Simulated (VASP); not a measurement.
This input was run:

POSCAR:
```
GaAs
1.0
    0.0000000000      2.8268500000      2.8268500000
    2.8268500000      0.0000000000      2.8268500000
    2.8268500000      2.8268500000      0.0000000000
As Ga
1 1
Direct
    0.7500000000      0.7500000000      0.7500000000
    0.0000000000      0.0000000000      0.0000000000
```

INCAR.step1:
```
ALGO     = Normal         # electronic algorithm
EDIFF    = 1E-5           # SCF threshold, eV
ENCUT    = 520            # plane-wave cutoff, eV
GGA      = PE             # functional
ISIF     = 2              # what is computed and relaxed
ISMEAR   = 0              # smearing method
KPAR     = 4            
LASPH    = T              # aspherical terms in the spheres
LCHARG   = F              # write CHGCAR
LREAL    = F              # projectors in reciprocal space
LWAVE    = T              # write WAVECAR
NBANDS   = 16             # bands
NELM     = 80             # most SCF steps
PREC     = Accurate       # precision mode
SIGMA    = 0.02           # smearing width, eV
```

INCAR.step2:
```
AEXX     = 0.25           # exact-exchange fraction
ALGO     = Normal         # electronic algorithm
EDIFF    = 1E-6           # SCF threshold, eV
ENCUT    = 520            # plane-wave cutoff, eV
GGA      = PE             # functional
HFRCUT   = -1           
ISIF     = 2              # what is computed and relaxed
ISMEAR   = 0              # smearing method
ISTART   = 1            
KPAR     = 4            
LASPH    = T              # aspherical terms in the spheres
LCHARG   = F              # write CHGCAR
LHFCALC  = T              # exact exchange
LREAL    = F              # projectors in reciprocal space
LWAVE    = F              # write WAVECAR
NBANDS   = 16             # bands
NELM     = 80             # most SCF steps
PREC     = Accurate       # precision mode
PRECFOCK = Fast         
SIGMA    = 0.02           # smearing width, eV
```

KPOINTS:
```
k-points
0
Gamma
  6 6 6
```

KPOINTS_OPT:
```
path GXWKGLUWLK,UX
10
line-mode
reciprocal
 0.0000000000  0.0000000000  0.0000000000  G
 0.5000000000  0.0000000000  0.5000000000  X

 0.5000000000  0.0000000000  0.5000000000  X
 0.5000000000  0.2500000000  0.7500000000  W

 0.5000000000  0.2500000000  0.7500000000  W
 0.3750000000  0.3750000000  0.7500000000  K

 0.3750000000  0.3750000000  0.7500000000  K
 0.0000000000  0.0000000000  0.0000000000  G

 0.0000000000  0.0000000000  0.0000000000  G
 0.5000000000  0.5000000000  0.5000000000  L

 0.5000000000  0.5000000000  0.5000000000  L
 0.6250000000  0.2500000000  0.6250000000  U

 0.6250000000  0.2500000000  0.6250000000  U
 0.5000000000  0.2500000000  0.7500000000  W

 0.5000000000  0.2500000000  0.7500000000  W
 0.5000000000  0.5000000000  0.5000000000  L

 0.5000000000  0.5000000000  0.5000000000  L
 0.3750000000  0.3750000000  0.7500000000  K

 0.6250000000  0.2500000000  0.6250000000  U
 0.5000000000  0.0000000000  0.5000000000  X
```

System: zincblende GaAs, space group F-43m, 2 atoms in the primitive cell.

Level of theory: PBE0, VASP PAW PBE potentials, release 64 (As, Ga_d), no spin polarisation, no spin-orbit coupling, 6×6×6 k mesh, 520 eV cutoff, Gaussian smearing of 0.02 eV; code VASP.

Predict the main features of the band structure. The path is Γ–X–W–K–Γ–L–U–W–L–K|U–X.

The material is gapped. The gap along this path is 2.02 eV and direct: both edges lie at Γ. Three bands meet at the valence-band top at Γ: it is triply degenerate (spin aside). The direct gaps are 5.78 eV at U, 3.65 eV at L and 2.02 eV at Γ.

The PAW data sets were made with another functional. Spin-orbit coupling is left out, which matters for As. The k mesh is thin for exact exchange.

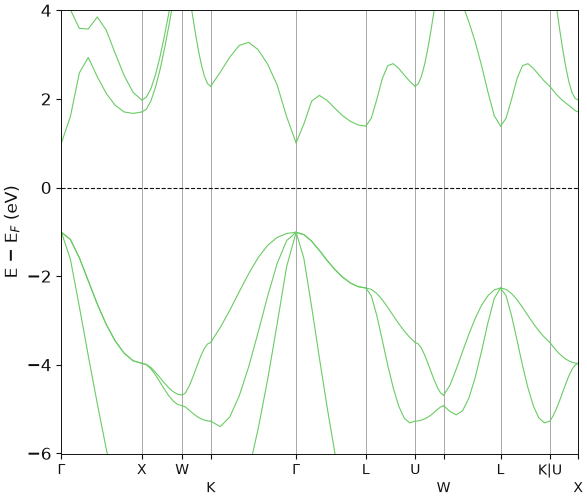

Band structure. Energies are counted from the Fermi level, put mid-gap where there is a gap.

The PBE0 band structure behind this (2 atoms in its input) took 42 min of wall time on 4 MPI ranks of Intel Xeon Platinum 8259CL (Skylake/Cascade Lake). The command was `mpirun -np 4 vasp_std > vasp.out`. The host was shared with other jobs, which can slow a run.
